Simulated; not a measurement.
**Single-point calculation, with input and output: Ru**

System: Ru (Fm-3m, 1 atom in the cell).
Method: DFT PBE, scalar-relativistic, plane waves, PAW, no spin polarisation.

The structure derives from an entry of the Crystallography Open Database.

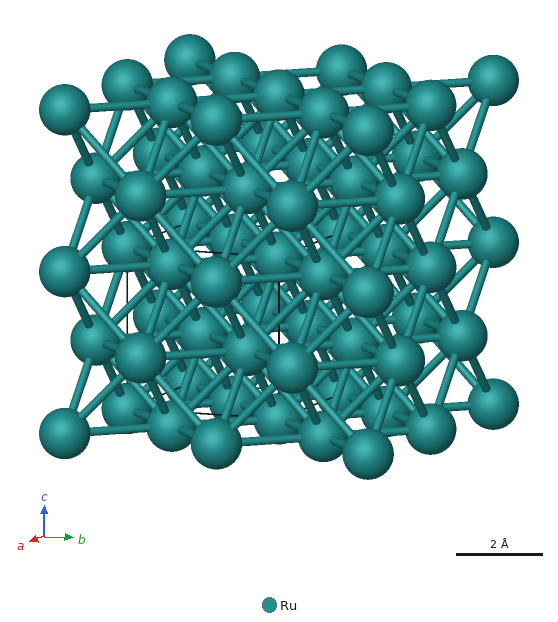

*The structure (ball-and-stick view of the cell 4 times as large as that of the calculation, set on its symmetry axes, repeated 2 × 2 × 2, seen slightly off an axis).*

Near neighbours in the crystal (not all of them lie inside the picture): Ru has 12 Ru at 2.71 Å.

Results in brief

- outcome: converged
- space group (tolerance 0.01 Å): Fm-3m (225)
- electrons treated: 16
- free energy: −5878.6104 eV
- Fermi energy: 22.377 eV
- gap on the k-point mesh: none (metallic)
- pressure: −5.35 GPa
- largest force (length of the vector): under 0.001 eV/Å
- hardware: 4 threads of Intel Xeon @ 2.30GHz, 28 GiB of memory available, shared host
- peak memory: 0.33 GiB

Notes

The cell is under a tension of 5.4 GPa at this level, so it is not at its volume of zero pressure.

Input file
```yaml
crystal:
  lattice:
    - [0.0, 1.915, 1.915]
    - [1.915, 0.0, 1.915]
    - [1.915, 1.915, 0.0]
  atoms:
    - { symbol: Ru, position: [0.0, 0.0, 0.0] }
basis:
  ecutwfc: 420
kpoints:
  mp_grid: { grid: [8, 8, 8] }
hamiltonian:
  xc: pbe
scf:
  occupations: { method: gaussian, width: 0.1 }
output:
  forces: true
  stress: true
  eigenvalues: true
```

Launched with:
```bash
dft run input.yaml --threads 4 --pin off --max-ram 2560MiB --backend cpu --events-out ev --progress --plain --runs-dir out
```

What the program printed
```
Engine: dft, x86_64-unknown-linux-gnu
Pseudopotentials: kind: paw
Pseudopotential: Ru, paw, valence charge 16, recommended cutoff 420 eV (normal), Ru.paw
Functional definition: PBE
  parameter kappa = 0.804
  parameter beta = 0.06672455060314922
  exchange = pbe_x(kappa = kappa, mu = beta*pi^2/3)
  correlation = pbe_c(beta = beta)
Crystal: 1 atoms, lattice volume = 14.045 Å³
Basis set: ecut = 420 eV, 283 PW (Γ), exchange–correlation on 40×40×40 points (8 copies of the dense FFT grid, shifted against one another)
Bands: 12, of which v1, the nominal top of the filled ones, is band 8 counted from 1 (7 counted from 0)
Symmetry: 48 space group operations
Space group: Fm-3m (ITA 225), of the structure as read, at distance tolerance 2.4e-5 Å
k-points: 29 of 512
Non-local potential: Ru, projectors of the file, l = 0: 3, l = 1: 2, l = 2: 2, l = 3: 1
PAW form: soft (Blöchl's): semilocal exchange-correlation on the pseudo side does not see the compensation charge
PAW one-centre angular grid: Ru, 590 points (default); XC on 64 Gauss nodes
Initial density: superposition of atomic densities (neutral atoms: chi_scale 0, normalization atom), corrected by the library's trained network
Initial wavefunctions: pseudopotential atomic-orbital guess
Functional: x = pbe(κ = 0.804, μ = 0.2195149727645171), c = pbe(β = 0.06672455060314922)
SCF iter   1: F=—  HF=-5878.610736 eV  |F-HF|=—  |Δ(HF+E_count)|=         —  Δρ=8.40e-3  dr2=2.56e-3  ethr=1.77e-3  ⟨swp⟩=5.0  Hψ=1928  notcnv=0
preconditioner: auto → none  [insulator: Δε(μ)=0.161 eV  Ē_g=11.281 eV  σ=0.100 eV  W_gap=0.57  n_scr=0 (ndim 8)  ℏωp=28.0 eV  f_vac=0.000  D(μ)=0.80/eV (n_scr^D=8)  ε∞_Penn≈7.2]
SCF iter   2: F=—  HF=-5878.610304 eV  |F-HF|=—  |Δ(HF+E_count)|=   4.31e-4  Δρ=4.09e-3  dr2=4.69e-4  ethr=1.60e-5  ⟨swp⟩=2.2  Hψ=738  notcnv=0
SCF iter   3: F=—  HF=-5878.610394 eV  |F-HF|=—  |Δ(HF+E_count)|=   9.01e-5  Δρ=1.49e-3  dr2=8.42e-5  ethr=2.93e-6  ⟨swp⟩=2.8  Hψ=562  notcnv=0
SCF iter   4: F=—  HF=-5878.610408 eV  |F-HF|=—  |Δ(HF+E_count)|=   1.32e-5  Δρ=1.14e-4  dr2=1.17e-6  ethr=5.26e-7  ⟨swp⟩=2.3  Hψ=481  notcnv=0
iter 5 did not close the SCF: its close was put off for the readings that it lacked (scf_convergence_deferred on its scf_iter line)
SCF iter   5: F=-5878.610408 eV  HF=-5878.610408 eV  |F-HF|=4.30e-8  |Δ(HF+E_count)|=   1.10e-7  Δρ=2.48e-5  dr2=7.05e-8  ethr=7.33e-9  ⟨swp⟩=2.0  Hψ=569  notcnv=0
SCF iter   6: F=-5878.610408 eV  HF=-5878.610408 eV  |F-HF|=3.99e-9  |Δ(HF+E_count)|=   1.18e-8  Δρ=6.84e-6  dr2=5.87e-9  ethr=4.40e-10  ⟨swp⟩=2.9  Hψ=1236  notcnv=0
SCF 1 converged in 6 iterations: F = -5878.610408 eV  dr2 = 5.87e-9
  greatest PAW one-centre occupation: 0.998 electrons in one spin orbital (limit 2), on the Ru atom at site 0 (counted from 0), in its partial waves of l = 0
```

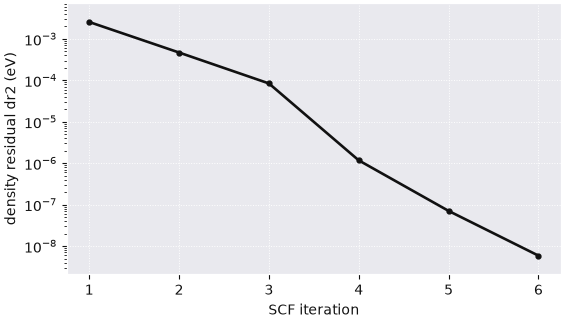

*Convergence of the self-consistent field: density residual dr2 against the SCF iteration.*

The residual falls at every step.

```
SCF converged after 6 iterations
Free energy (F): -5878.610408 eV
Harris-Foulkes:  -5878.610408 eV  (|F-HF|=3.99e-9)
Internal energy: -5878.606444 eV  (E = F + TS)
E sigma→0 (E₀):  -5878.608426 eV
Entropy (-TS):   -0.003963 eV (-3.963 meV/atom)
Fermi energy:    22.376893 eV
--- Per-component energies (eV) ---
  E_band       = -66.371107
  E_kinetic    = 513.298850
  E_local      = -1292.969330  (includes V_loc(G=0)·N_el)
  E_nonlocal   = 343.098820
  E_hartree    = 415.304476
  E_xc         = -190.202092
  E_vxc        = -238.756085  (∫ρ·V_xc dr)
  E_paw        = -3460.711471  (= ΣΔE_a)
  E_vpaw       = -221.655252  (= ΣTr[D̂ρ^β])
  E_aug_tail   = -0.000182  (compensation charges beyond the density's cutoff)
  E_ewald      = -2206.425514
  E_smearing   = -0.003963  (= −TS)
  E_closure    = -0.000000  (closes the sum)
  Σ components = -5878.610408   (vs F -5878.610408, Δ=0.00e0)
--- Forces (eV/Å), atoms counted from 1 ---
  atom   1  Ru    -0.00000000     0.00000000     0.00000000
  max |Σ_I F_I| component: 3.29e-32 eV/Å
--- Stress (GPa, compression-positive) ---
       -5.354213       0.000000      -0.000000
        0.000000      -5.354213       0.000000
        0.000000       0.000000      -5.354213
  P = ⅓ Tr σ = -5.3542 GPa (-53.542 kbar)
--- Band table (eV; the first three rows and the last of 29) ---
  k-point 0: bands = ["-50.4659", "-19.8996", "-19.8996", "-19.8996", "14.7763", "20.0329", "20.0329", "20.0329", "22.3609", "22.3609", "37.3658", "42.7863"]
  k-point 1: bands = ["-50.4431", "-20.0448", "-19.9187", "-19.9187", "15.3912", "19.7537", "20.2676", "20.2676", "22.2375", "22.2375", "38.3205", "40.5482"]
  k-point 2: bands = ["-50.3878", "-20.3879", "-19.9647", "-19.9647", "16.5990", "19.7801", "20.4166", "20.4166", "22.5240", "22.5240", "37.3907", "39.4711"]
  k-point 28: bands = ["-50.2568", "-20.5269", "-20.5269", "-20.2589", "17.7941", "19.1900", "19.1900", "22.0291", "24.6337", "32.6885", "32.6885", "34.1721"]
```

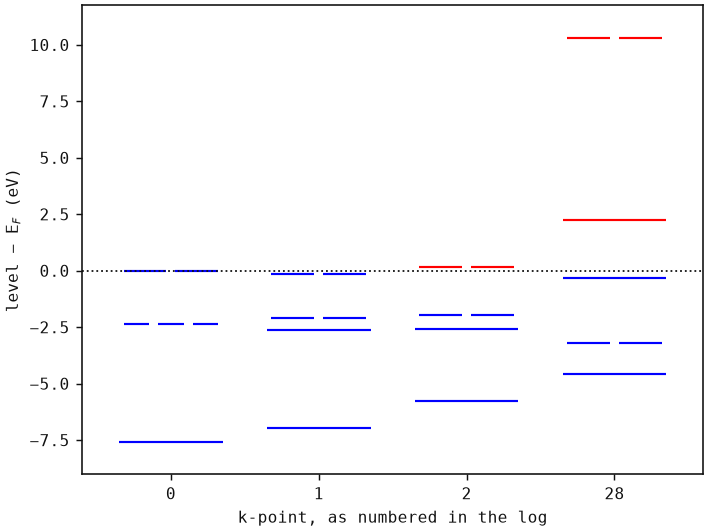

*Kohn–Sham levels near the Fermi level (dotted) at the few k-points that the log prints; levels within 0.02 eV of each other stand side by side.*

The system is metallic on the full mesh.
